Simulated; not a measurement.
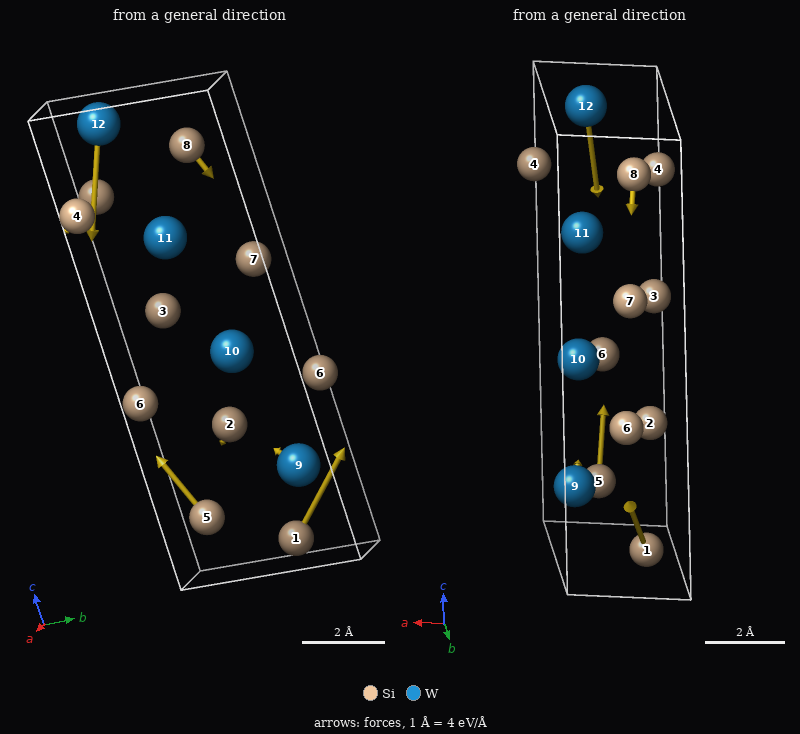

Structure drawing (spheres-only), viewed from two general directions. The cell (the run's own, in a reduced setting) is drawn as a box. The arrows are the computed forces on the atoms.

System: Si2W. Run with DFT PBE, scalar-relativistic, plane waves, PAW and these settings: plane-wave cutoff 420 eV, k-points about 0.14 Å⁻¹ apart, Gaussian smearing of 0.15 eV, no spin polarisation.

Is the structure at rest?

Answer. No. The atoms still feel forces of up to about 9.7 eV/Å, far above a usual threshold of 0.01 to 0.03 eV/Å.

It goes back to a structure as deposited in the Crystallography Open Database. The cell was then strained or its atoms displaced on purpose. It was run through an electronic-structure code as a DFT input.

The PBE single point behind this (12 atoms in its input) took 2 min of wall time on 2 threads of virtual AMD Turin (Zen 5), with a peak memory of 2 GiB. The host was shared with other jobs. The program was a development build.
